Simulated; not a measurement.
**Run report: FeCo3, single-point calculation (part 2 of 2)**

FeCo3 (4 atoms in the cell); DFT PBEsol, scalar-relativistic, plane waves, PAW, spin-polarised; cutoff 420 eV, 12×12×12 k-mesh, Gaussian smearing of 0.1 eV, collinear spins. The structure derives from a Materials Project entry. It belongs to a series of runs on one base structure; here: ferrimagnetic in the cell, signs +++-.

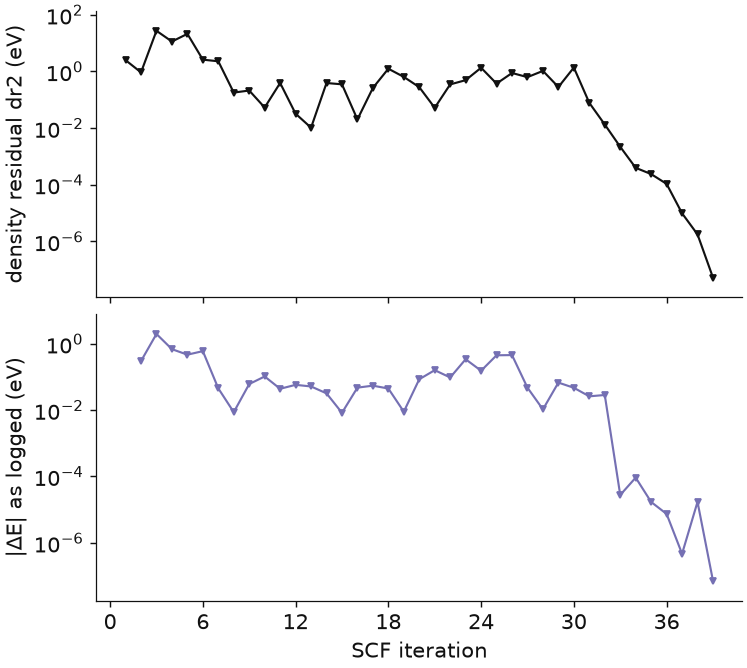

*Convergence of the self-consistent field: density residual dr2 and size of the energy change against the SCF iteration.*

The residual falls unevenly and jumps up by a factor of two or more 9 times on the way down.

```
SCF converged after 39 iterations
Magnetization: 7.3667 μB (37.1833 up, 29.8167 down)
Absolute magnetization: 7.8626 μB (∫|ρ↑−ρ↓|, with the PAW one-centre terms)
Spin contamination: 0.1158 ħ² per cell (⟨S²⟩ above its minimum at these occupations)
Per-site moments (μB) at R_I (Å): [(2.591535062469495, 1.0312992107801802), (1.6618078772396392, 1.0312992107801802), (1.6618078772396374, 1.0312992107801802), (1.6617988571629307, 1.0312992107801802)]
Free energy (F): -19727.691244 eV
Harris-Foulkes:  -19727.691244 eV  (|F-HF|=3.12e-8)
Internal energy: -19727.670155 eV  (E = F + TS)
E sigma→0 (E₀):  -19727.680700 eV
Entropy (-TS):   -0.021090 eV (-5.272 meV/atom)
Fermi energy:    18.387682 eV
--- Per-component energies (eV) ---
  E_band       = -956.589697
  E_kinetic    = 1710.484895
  E_local      = -10614.074576  (includes V_loc(G=0)·N_el)
  E_nonlocal   = 1588.226168
  E_hartree    = 4440.861576
  E_xc         = -589.763510
  E_vxc        = -764.152035  (∫ρ·V_xc dr)
  E_paw        = -5783.102976  (= ΣΔE_a)
  E_vpaw       = -1758.789095  (= ΣTr[D̂ρ^β])
  E_aug_tail   = 0.000982  (compensation charges beyond the density's cutoff)
  E_ewald      = -10481.047173
  E_core_change = 0.744459  (= ΣΔE_core)
  E_smearing   = -0.021090  (= −TS)
  E_closure    = 0.000000  (closes the sum)
  Σ components = -19727.691244   (vs F -19727.691244, Δ=0.00e0)
--- Forces (eV/Å), atoms counted from 1 ---
  atom   1  Fe     0.00000000    -0.00000000     0.00000000
  atom   2  Co     0.00000000     0.00000000     0.00000000
  atom   3  Co     0.00000000     0.00000000     0.00000000
  atom   4  Co     0.00000000     0.00000000     0.00000000
  max |Σ_I F_I| component: 1.56e-28 eV/Å
--- Stress (GPa, compression-positive) ---
       -8.475920       0.000000       0.000000
       -0.000000      -8.475993       0.000000
        0.000000       0.000000      -8.475993
  P = ⅓ Tr σ = -8.4760 GPa (-84.760 kbar)
--- Band table (eV; the first three rows and the last of 392) ---
  k-point 0 ↑: bands = ["-77.3067", "-77.2556", "-77.2555", "-69.6634", "-40.7960", "-40.7960", "-40.7960", "-40.6270", "-40.6270", "-40.6270", "-40.5831", "-40.5831", "-40.5831", "-35.8342", "-35.8342", "-35.8342", "9.3912", "13.1054", "13.1054", "13.2410", "13.8283", "13.8283", "13.8283", "15.8213", "15.8213", "15.8213", "16.8662", "16.8662", "17.6232", "17.7078", "17.7079", "17.9860", "17.9860", "17.9860", "18.1951", "18.1951", "18.1951", "20.8100", "20.8100", "20.8100", "27.8876", "27.8876", "28.0095", "32.7926", "32.7926", "32.7926", "33.1445", "33.1445"]
  k-point 1 ↑: bands = ["-77.3060", "-77.2563", "-77.2556", "-69.6634", "-40.7941", "-40.7941", "-40.7927", "-40.6276", "-40.6275", "-40.6272", "-40.5866", "-40.5844", "-40.5844", "-35.8348", "-35.8344", "-35.8344", "9.4830", "13.1341", "13.1552", "13.2809", "13.8590", "13.8638", "13.8638", "15.7834", "15.8500", "15.8500", "16.8315", "16.8792", "17.5872", "17.6631", "17.6842", "17.8035", "17.8035", "17.9861", "18.0765", "18.0765", "18.1951", "20.3528", "21.1290", "21.1290", "27.9039", "27.9757", "28.5260", "32.4530", "32.4530", "32.5180", "32.8665", "33.1527"]
  k-point 2 ↑: bands = ["-77.3037", "-77.2585", "-77.2555", "-69.6634", "-40.7887", "-40.7886", "-40.7833", "-40.6294", "-40.6293", "-40.6276", "-40.5966", "-40.5878", "-40.5878", "-35.8363", "-35.8347", "-35.8347", "9.7551", "13.1927", "13.2980", "13.4085", "13.9497", "13.9704", "13.9704", "15.6737", "15.9361", "15.9361", "16.7324", "16.9178", "17.2936", "17.2936", "17.4674", "17.5333", "17.6312", "17.8957", "17.8957", "17.9864", "18.1953", "19.3100", "21.8812", "21.8812", "27.9557", "28.0204", "29.9736", "31.4147", "31.4147", "31.8524", "32.1959", "33.5468"]
  k-point 195 ↓: bands = ["-75.2556", "-75.2556", "-75.2556", "-66.6595", "-38.9126", "-38.7946", "-38.7946", "-38.7946", "-38.6275", "-38.6275", "-38.5994", "-38.5994", "-38.5994", "-32.9048", "-32.9048", "-32.9048", "14.2281", "14.2281", "14.2281", "14.3235", "17.3552", "17.3552", "17.3552", "17.5058", "17.5058", "17.5058", "17.6859", "17.6859", "18.0192", "18.1625", "18.1625", "18.1625", "19.6398", "19.6398", "19.6398", "20.0913", "20.0913", "20.0913", "20.2112", "20.2112", "25.7152", "25.7152", "25.7152", "25.9849", "39.2732", "39.2732", "39.2732", "39.3356"]
--- Löwdin populations: 4 sites ---
  site symbol       q [e]    m [muB]
     0     Fe     15.7855     2.6420
     1     Co     16.7683     1.6566
     2     Co     16.7683     1.6566
     3     Co     16.7683     1.6566
  spilling = 0.013576 (of n_electrons = 67.000000)
```

**File populations.tsv**
```
# site	symbol	l	j	q_up	q_dn
# orbitals = lowdin
# n_electrons = 67.000000
# spilling = 0.013576
0	Fe	0_3S	-	0.993341	0.993819
0	Fe	0_4S	-	0.463007	0.486429
0	Fe	1_3P	-	2.998535	2.998303
0	Fe	2_3D	-	4.758886	2.093168
1	Co	0_3S	-	0.993692	0.993868
1	Co	0_4S	-	0.455544	0.494054
1	Co	1_3P	-	2.998795	2.998486
1	Co	2_3D	-	4.764439	3.069412
2	Co	0_3S	-	0.993692	0.993868
2	Co	0_4S	-	0.455544	0.494054
2	Co	1_3P	-	2.998795	2.998486
2	Co	2_3D	-	4.764439	3.069412
3	Co	0_3S	-	0.993692	0.993868
3	Co	0_4S	-	0.455544	0.494054
3	Co	1_3P	-	2.998795	2.998486
3	Co	2_3D	-	4.764448	3.069435
```

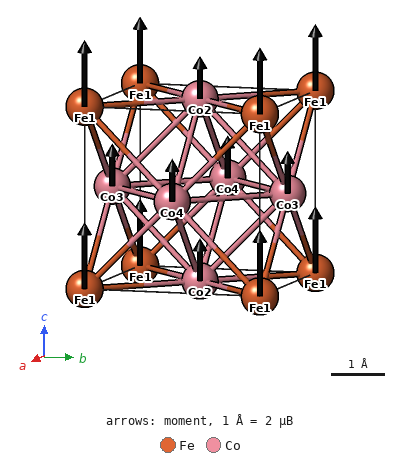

*Magnetic moments of the sites as black arrows (ball-and-stick view of the cell of the calculation, seen slightly off an axis; atoms are numbered from 1 in the order of the input); small moments hardly show. The run is collinear, so the axis drawn is arbitrary.*

Site moments: Fe1 (2.59 μB); all 3 Co atoms (1.66 μB). They are counted near the atoms and needn't add up to the moment of the cell.

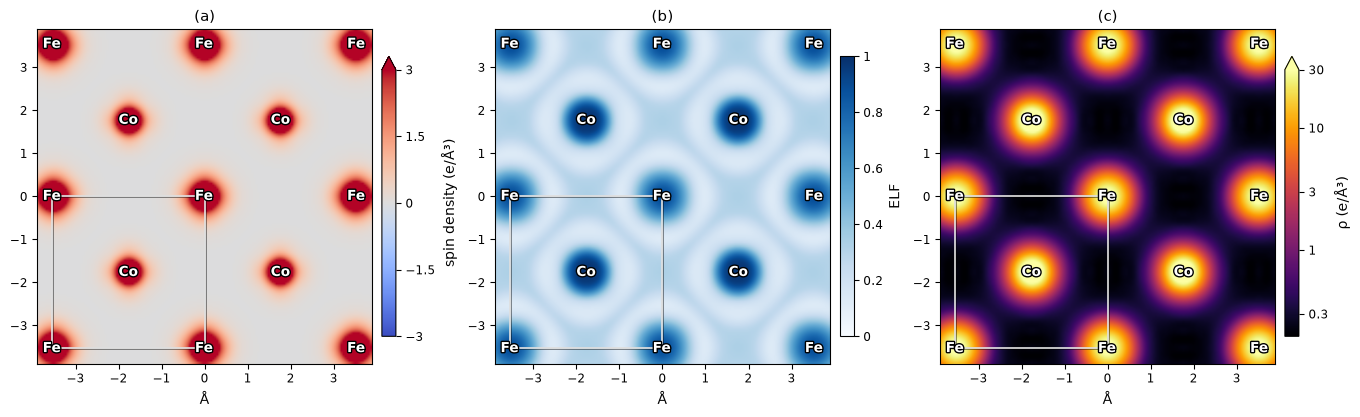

*(a) spin density; (b) ELF; (c) valence electron density on the (001) plane of the conventional cell.*

Fe–Co (2.50 Å): the density is about 0.34 e/Å³ at the midpoint; the ELF is about 0.25 at the midpoint; no shared electron pair. Away from the nuclei the density in this plane falls to 0.2 e/Å³ at its lowest. The strong features right at Fe and Co lie inside the PAW spheres (semicore, d or f shells) and say nothing about bonding. The cell of the calculation (4 atoms) carries 7.4 μB net. The plotted fields are those of the smooth pseudo-waves, so they aren't physical inside the PAW spheres.

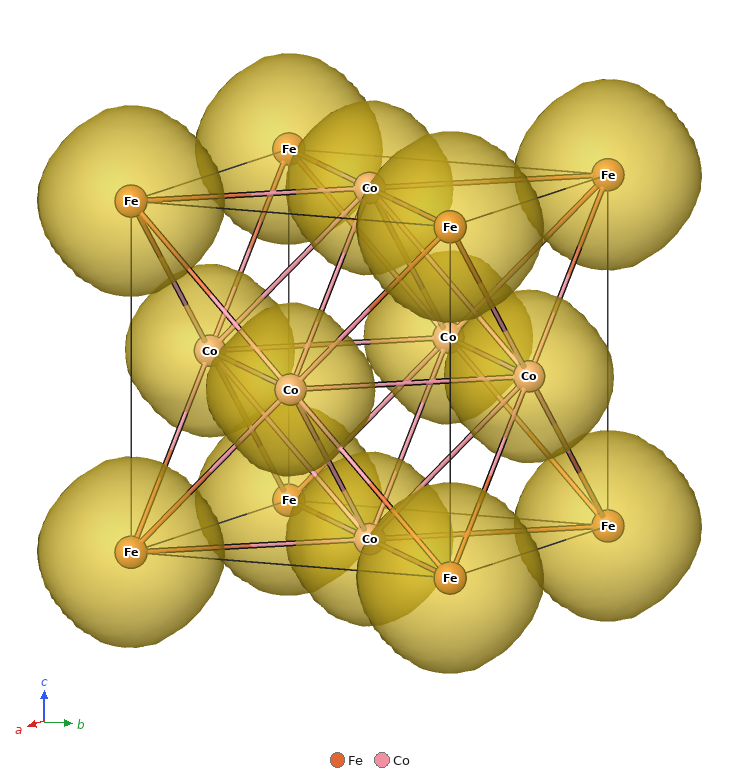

*Isosurfaces of the spin density (up minus down) at +0.1 (yellow) and −0.1 e/Å³ (cyan), seen slightly off an axis. Sticks mark near contacts. The outline is the cell set on symmetry axes.*

The cell of the calculation (4 atoms) carries 7.4 μB net. Only one sign reaches the isovalue.

The run was set up as follows.

**Input**
```yaml
crystal:
  lattice:
    - [3.53570262, 0.0, 0.0]
    - [0.0, 3.53570262, 0.0]
    - [0.0, 0.0, 3.53570262]
  atoms:
    - { symbol: Fe, position: [0.0, 0.0, 0.0], spin: 4.0 }
    - { symbol: Co, position: [0.5, 0.5, 0.0], spin: 3.0 }
    - { symbol: Co, position: [0.5, 0.0, 0.5], spin: 3.0 }
    - { symbol: Co, position: [0.0, 0.5, 0.5], spin: -3.0 }
basis:
  ecutwfc: 420
kpoints:
  mp_grid: { grid: [12, 12, 12] }
hamiltonian:
  xc: pbesol
scf:
  occupations: { method: gaussian, width: 0.1 }
  lower_state_search: "off"
output:
  forces: true
  stress: true
  eigenvalues: true
  populations: true
  write_density: true
  write_potential: true
  elf: true
  volumetric_format: npy
magnetization:
  spin_polarized: true
```

Run as:
```bash
dft run input.yaml --threads 1 --pin off --max-ram 2560MiB --backend cpu --events-out ev --progress --plain --runs-dir out
```

**Summary**

| quantity | value |
| --- | --- |
| outcome | converged |
| space group (tolerance 0.01 Å) | Pm-3m (221) |
| electrons treated | 67 |
| free energy | −19727.6912 eV |
| Fermi energy | 18.388 eV |
| gap on the k-point mesh | none (metallic) |
| net moment of the cell | 7.37 μB |
| integrated absolute moment | 7.86 μB |
| pressure | −8.48 GPa |
| largest force (length of the vector) | under 0.001 eV/Å |
| hardware | 1 thread of Intel Xeon @ 2.50GHz (Skylake/Cascade Lake), 192 GiB of memory available, shared host |
| wall time | 2.8 min |
| peak memory | 0.83 GiB |

**Remarks**

The cell is under a tension of 8.5 GPa at this level, so it is not at its volume of zero pressure.
